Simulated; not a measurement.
# FeSi (P2_13): band structure with HSE06

Aim: the band structure of FeSi with HSE06.

All numbers are computed with an electronic-structure code; they aren't measurements. Logs are shortened: lines on timing, memory, paths and dates and some standing lists are left out, and cuts for length are marked.

**1. The crystal as given**

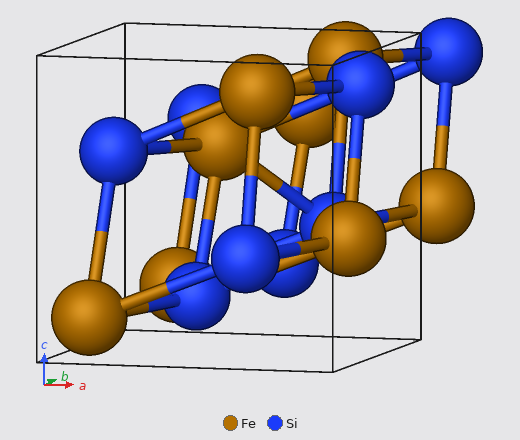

The structure, seen slightly off an axis (iron orange, silicon blue).

**2. Band structure, HSE06, collinear spin, ferromagnetic start**

The input, input:

```
crystal:
  lattice:
    - [4.5507, 0.0, 0.0]
    - [0.0, 4.5507, 0.0]
    - [0.0, 0.0, 4.5507]
  atoms:
    - { symbol: Fe, position: [0.86348, 0.63652, 0.36348], spin: 3.0 }
    - { symbol: Fe, position: [0.63652, 0.36348, 0.86348], spin: 3.0 }
    - { symbol: Fe, position: [0.36348, 0.86348, 0.63652], spin: 3.0 }
    - { symbol: Fe, position: [0.13652, 0.13652, 0.13652], spin: 3.0 }
    - { symbol: Si, position: [0.1576, 0.3424, 0.6576] }
    - { symbol: Si, position: [0.3424, 0.6576, 0.1576] }
    - { symbol: Si, position: [0.6576, 0.1576, 0.3424] }
    - { symbol: Si, position: [0.8424, 0.8424, 0.8424] }
hamiltonian:
  xc: hse06
  pseudopotentials: { kind: paw }
magnetization:
  spin_polarized: true
kpoints:
  mp_grid: { grid: [4, 4, 4] }
  band_path:
    path:
      - [[0.0, 0.0, 0.0], [0.0, 0.5, 0.0], [0.5, 0.5, 0.0], [0.0, 0.0, 0.0], [0.5, 0.5, 0.5], [0.0, 0.5, 0.0]]
      - [[0.5, 0.5, 0.0], [0.5, 0.5, 0.5]]
    npoints: 4
scf:
  occupations: { method: fermi_dirac, width: 0.05 }
  n_extra_bands: 20
output:
  forces: true
  stress: true
  eigenvalues: true
  fatbands: false
  write_density: true
  write_potential: true
  elf: true
  volumetric_format: npy
```

Potentials or basis: built-in PAW.

The program printed:

```text
Warning: output.stress: scf.convergence.dr2_threshold = 1e-7 eV (the SCF's general default) is looser than the 8e-10 eV advised for a printed stress (1e-10 eV for each atom of the cell: 8). What an SCF threshold leaves in a stress goes as its square root, and in the free energy as the threshold itself, and one threshold admits the most on a small cell: of the crystals measured, under no hybrid functional and no lock of the moments, on runs that ended without the residual-converged pass, on stresses that held no estimate of that error, the worst erred by over 100 MPa in a component at 1e-7 eV an atom and by under 5 at 1e-10. Set scf.convergence.dr2_threshold to 8e-10 eV or tighter. The threshold is an SCF's pass mark: one that does not reach it within its budget of iterations ends unconverged, or closes short of it on a stop that the run arms, and scf.convergence.dr2_threshold's page says what that costs each kind of run
Warning: output.stress: scf.exx.energy_threshold = 1e-6 eV is looser than the 8e-8 eV advised for a stress under a hybrid functional (1e-8 eV for each atom of the cell: 8). Every SCF of the exchange loop can meet its threshold on dr2 while the loop round them stops early: no threshold on dr2 bounds what that leaves in the stress. Set scf.exx.energy_threshold to 8e-8 eV or tighter. The threshold is the loop's pass mark: a loop that does not reach it within its budget of cycles ends unconverged, and scf.exx.energy_threshold's page has the law
scf.n_extra_bands = 20 over 40 filled bands (N_el = 80.0): the run solves 60 bands
GPUs: using 1 of 1 available (devices: 1).
Engine: dft, x86_64-unknown-linux-gnu
Pseudopotentials: kind: paw
Pseudopotential: Fe, paw, valence charge 16, recommended cutoff 420 eV (normal), Fe.paw
Pseudopotential: Si, paw, valence charge 4, recommended cutoff 420 eV (normal), Si.paw
Functional definition: HSE06
  parameter a = 0.25
  parameter omega = 0.11/bohr
  exchange = pbe_x - a*pbe_x_sr(omega) + a*exact_x_sr(omega)
  correlation = pbe_c
device memory: the entry about to start is reckoned to put 1.4 GiB on a device that reports 50.4 GiB free (of which the cap on the GPU budget leaves the run 18.0 GiB)
GPU FFT provider: cuFFT
GPU libraries: cuBLAS 13.8.2, cuFFT 12.4.0, cuSOLVER 12.3.4
Crystal: 8 atoms, lattice volume = 94.240 Å³
Basis set: ecut = 420 eV, 1839 PW (Γ), exchange–correlation on 64×64×64 points (8 copies of the dense FFT grid, shifted against one another)
Bands: 60, of which v1, the nominal top of the filled ones, is band 40 counted from 1 (39 counted from 0)
Symmetry: 12 space group operations
Space group: P213 (ITA 198), of the structure as read, at distance tolerance 4.6e-5 Å
[... 133 lines left out ...]
Internal energy: -20461.743560 eV  (E = F + TS)
E sigma→0 (E₀):  -20461.755111 eV
Entropy (-TS):   -0.023100 eV (-2.888 meV/atom)
Fermi energy:    16.103815 eV
--- Per-component energies (eV) ---
  E_band       = -1095.378381
  E_kinetic    = 1592.087939
  E_local      = -10809.497607  (includes V_loc(G=0)·N_el)
  E_nonlocal   = 973.440157
  E_hartree    = 4689.137353
  E_xc         = -566.103182
  E_vxc        = -645.802632  (∫ρ·V_xc dr)
  E_exx        = -319.099897  (= α·E_x^exact, valence–valence)
  E_paw        = -7335.338084  (= ΣΔE_a)
  E_vpaw       = -945.684101  (= ΣTr[D̂ρ^β])
  E_aug_tail   = 0.003384  (compensation charges beyond the density's cutoff)
  E_ewald      = -8685.322279
  E_core_change = -1.051345  (= ΣΔE_core)
  E_smearing   = -0.023100  (= −TS)
  E_closure    = 0.000000  (closes the sum)
  Σ components = -20461.766661   (vs F -20461.766661, Δ=3.64e-12)
--- Forces (eV/Å), atoms counted from 1 ---
  atom   1  Fe     0.14846230    -0.14846230     0.14846230
  atom   2  Fe    -0.14846230     0.14846230     0.14846230
  atom   3  Fe     0.14846230     0.14846230    -0.14846230
  atom   4  Fe    -0.14846230    -0.14846230    -0.14846230
  atom   5  Si    -0.36284640     0.36284640    -0.36284640
  atom   6  Si     0.36284640    -0.36284640    -0.36284640
  atom   7  Si    -0.36284640    -0.36284640     0.36284640
  atom   8  Si     0.36284640     0.36284640     0.36284640
  max |Σ_I F_I| component: 2.22e-16 eV/Å
--- Stress (GPa, compression-positive) ---
       -2.932273       0.000000      -0.000000
        0.000000      -2.932273       0.000000
        0.000000       0.000000      -2.932273
  P = ⅓ Tr σ = -2.9323 GPa (-29.323 kbar)
--- Band table (eV; the first three rows and the last of 22) ---
  k-point 0 ↑: bands = ["-78.6807", "-78.6667", "-78.6667", "-78.6667", "-43.4033", "-43.4033", "-43.4033", "-43.3580", "-43.3580", "-43.3444", "-43.3444", "-43.3444", "-43.0466", "-43.0466", "-43.0466", "-43.0032", "1.0720", "6.4500", "6.4500", "6.4500", "9.2071", "9.2071", "9.2071", "10.2747", "10.2747", "10.2747", "10.5301", "10.5301", "10.5665", "10.5665", "10.5665", "10.6735", "11.4889", "11.4889", "11.4889", "12.2139", "12.2139", "12.7805", "12.7805", "12.7805", "13.5353", "13.5353", "13.5353", "17.8325", "17.8325", "17.8325", "18.1972", "18.1972", "18.9219", "18.9219", "18.9219", "21.0559", "22.1342", "22.1342", "22.1342", "24.4108", "24.4108", "24.4108", "25.7445", "26.2720"]
  k-point 1 ↑: bands = ["-78.6792", "-78.6704", "-78.6661", "-78.6649", "-43.4152", "-43.4090", "-43.3842", "-43.3574", "-43.3521", "-43.3503", "-43.3497", "-43.3411", "-43.0512", "-43.0479", "-43.0357", "-43.0082", "1.5593", "4.8707", "6.6726", "7.3303", "8.4617", "9.3278", "9.6365", "9.8266", "9.8469", "10.3454", "10.4476", "10.4841", "10.5460", "10.7644", "10.9840", "11.0879", "11.2720", "11.6229", "11.8531", "12.1128", "12.2112", "12.3163", "12.5057", "12.6475", "13.3661", "13.5301", "15.3074", "16.3631", "16.4417", "16.6729", "17.4294", "19.1619", "19.7202", "19.7270", "20.5306", "21.3971", "21.7465", "22.5603", "22.9065", "22.9141", "23.8294", "24.8595", "25.4086", "26.6999"]
  k-point 2 ↑: bands = ["-78.6752", "-78.6752", "-78.6652", "-78.6652", "-43.4163", "-43.4163", "-43.3644", "-43.3644", "-43.3550", "-43.3550", "-43.3438", "-43.3438", "-43.0504", "-43.0504", "-43.0209", "-43.0209", "2.9425", "2.9425", "7.2195", "7.2195", "8.7223", "8.7223", "9.7360", "9.7360", "10.2307", "10.2307", "10.4331", "10.4331", "10.7147", "10.7147", "11.1796", "11.1796", "11.5508", "11.5508", "11.8472", "11.8472", "12.0856", "12.0856", "12.5594", "12.5594", "13.3892", "13.3892", "15.3855", "15.3855", "15.9229", "15.9229", "19.8787", "19.8787", "20.2083", "20.2083", "20.7899", "20.7899", "21.4247", "21.4247", "22.4567", "22.4567", "25.2355", "25.2355", "27.3328", "27.3328"]
  k-point 10 ↓: bands = ["-75.2926", "-75.2926", "-75.2926", "-75.2926", "-39.7189", "-39.7189", "-39.7189", "-39.7189", "-39.6232", "-39.6232", "-39.6232", "-39.6232", "-39.5438", "-39.5438", "-39.5438", "-39.5438", "5.1107", "5.1107", "5.1107", "5.1107", "7.9862", "7.9862", "7.9862", "7.9862", "13.2388", "13.2388", "13.2388", "13.2388", "13.7716", "13.7716", "13.7716", "13.7716", "15.7003", "15.7003", "15.7003", "15.7003", "16.0346", "16.0346", "16.0346", "16.0346", "18.0407", "18.0407", "18.0407", "18.0407", "21.2520", "21.2520", "21.2520", "21.2520", "22.3439", "22.3439", "22.3439", "22.3439", "24.1131", "24.1131", "24.1131", "24.1131", "26.4978", "26.4978", "26.4978", "26.4978"]
```

rho_z.tsv:

```text
# z_ang	rho[e/angstrom^3]	rho_spin[e/angstrom^3]
# format = dft-planar-average/11
# lattice	4.550700000	0.000000000	0.000000000
# lattice	0.000000000	4.550700000	0.000000000
# lattice	0.000000000	0.000000000	4.550700000
# sites	8
# site	26	3.929438436	2.896611564	1.654088436
# site	26	2.896611564	1.654088436	3.929438436
# site	26	1.654088436	3.929438436	2.896611564
# site	26	0.621261564	0.621261564	0.621261564
# site	14	0.717190320	1.558159680	2.992540320
# site	14	1.558159680	2.992540320	0.717190320
# site	14	2.992540320	0.717190320	1.558159680
# site	14	3.833509680	3.833509680	3.833509680
0.000000	4.812645e-1	1.999848e-2
0.142209	5.500888e-1	2.883204e-2
0.284419	7.370339e-1	5.645666e-2
0.426628	9.713416e-1	9.888587e-2
0.568837	1.131174e0	1.326853e-1
0.711047	1.116559e0	1.279733e-1
[... 24 lines left out ...]
4.266281	7.370339e-1	5.645666e-2
4.408491	5.500888e-1	2.883204e-2
```

Wall time 3.3 min (1 × NVIDIA H100 80GB HBM3 with 2 threads of AMD EPYC 7R13 (Zen 3), shared host); peak memory 2.4 GiB.

What came out:

```yaml
Free_energy: -20461.7667 eV
Pressure: -2.9 GPa
Largest_force: 0.628 eV/Å
Band_gap_on_the_k_mesh: none (metal or under the smearing width)
Net_moment: 7.37 μB per cell
Absolute_moment: 10.65 μB per cell
Site_moments: Fe +2.23; Si -0.16 μB
```

Forces in eV/Å, atoms in the order of the input:
```
Fe   0.148 -0.148  0.148
Fe  -0.148  0.148  0.148
Fe   0.148  0.148 -0.148
Fe  -0.148 -0.148 -0.148
Si  -0.363  0.363 -0.363
Si   0.363 -0.363 -0.363
Si  -0.363 -0.363  0.363
Si   0.363  0.363  0.363
```

Levels at the corners of the path, in eV from the Fermi level:
Spin up:
| point | band 40 | band 41 | band 42 | band 43 | band 44 | band 45 | band 46 | band 47 | band 48 | band 49 |
| --- | --- | --- | --- | --- | --- | --- | --- | --- | --- | --- |
| Γ | -3.32 | -2.57 | -2.57 | -2.57 | 1.73 | 1.73 | 1.73 | 2.09 | 2.09 | 2.82 |
| X | -3.54 | -2.71 | -2.71 | -0.72 | -0.72 | -0.18 | -0.18 | 3.77 | 3.77 | 4.10 |
| M | -3.94 | -1.87 | -1.87 | -1.51 | -1.51 | 0.92 | 0.92 | 1.50 | 1.50 | 5.00 |
| Γ | -3.32 | -2.57 | -2.57 | -2.57 | 1.73 | 1.73 | 1.73 | 2.09 | 2.09 | 2.82 |
| R | -3.72 | -2.90 | -2.90 | -2.90 | -2.90 | 5.12 | 5.12 | 5.12 | 5.12 | 5.48 |
| X | -3.54 | -2.71 | -2.71 | -0.72 | -0.72 | -0.18 | -0.18 | 3.77 | 3.77 | 4.10 |
| M | -3.94 | -1.87 | -1.87 | -1.51 | -1.51 | 0.92 | 0.92 | 1.50 | 1.50 | 5.00 |
| R | -3.72 | -2.90 | -2.90 | -2.90 | -2.90 | 5.12 | 5.12 | 5.12 | 5.12 | 5.48 |
Spin down:
```tsv
point	band 34	band 35	band 36	band 37	band 38	band 39
Γ	-2.38	-2.38	0.64	0.64	0.64	1.61
X	-1.96	-1.10	-1.10	0.79	0.79	1.21
M	-1.46	-0.96	-0.96	-0.46	-0.46	1.08
Γ	-2.38	-2.38	0.64	0.64	0.64	1.61
R	-0.40	-0.40	-0.40	-0.07	-0.07	-0.07
X	-1.96	-1.10	-1.10	0.79	0.79	1.21
M	-1.46	-0.96	-0.96	-0.46	-0.46	1.08
R	-0.40	-0.40	-0.40	-0.07	-0.07	-0.07
```

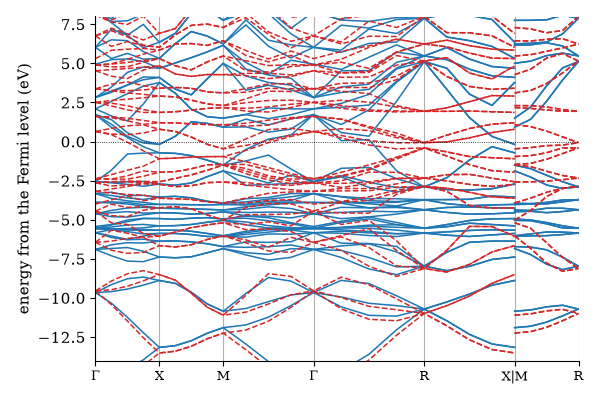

Bands along the path; spin up solid blue, spin down dashed red. Deeper bands lie below the picture.

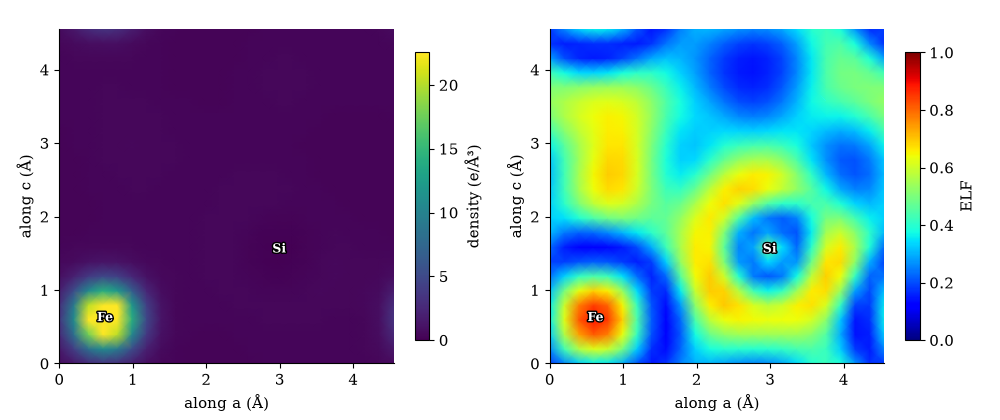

Density (left) and ELF (right) in the ac plane at y = 0.137 (fractional), which holds Fe and Si. Only atoms in the plane are labelled; the density scale stops at 22.54 e/Å³. Both are smooth PAW fields of the valence electrons: close to the nuclei they are not physical.

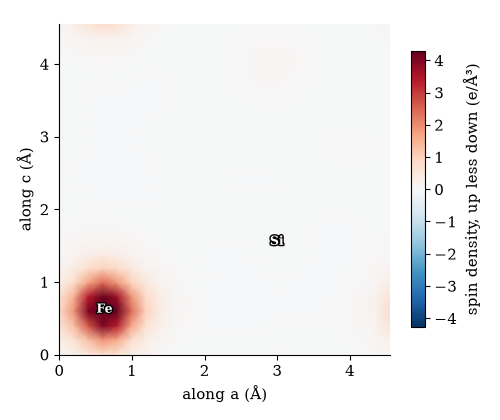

Spin density in the ac plane at y = 0.137 (fractional), which holds Fe and Si.

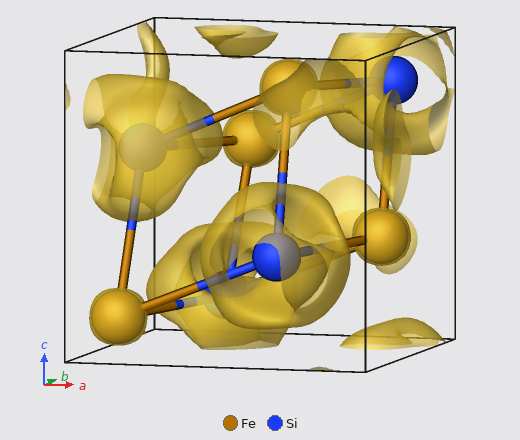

Surface of ELF = 0.63, just under the lower of the main maxima, in one cell; it is cut at the cell's faces.

The highest ELF values outside the cores: 0.74 beside Si, off the lines to its neighbours, 0.9 Å from Si; 0.69 on the Si–Fe line, 0.9 Å from Si.

Caveat: the magnetic or orbital state may not be the lowest; the PAW data sets come from PBE, with cores solved anew for the run's functional, which leaves a small shift of forces and pressure; the thresholds are loose for stress.
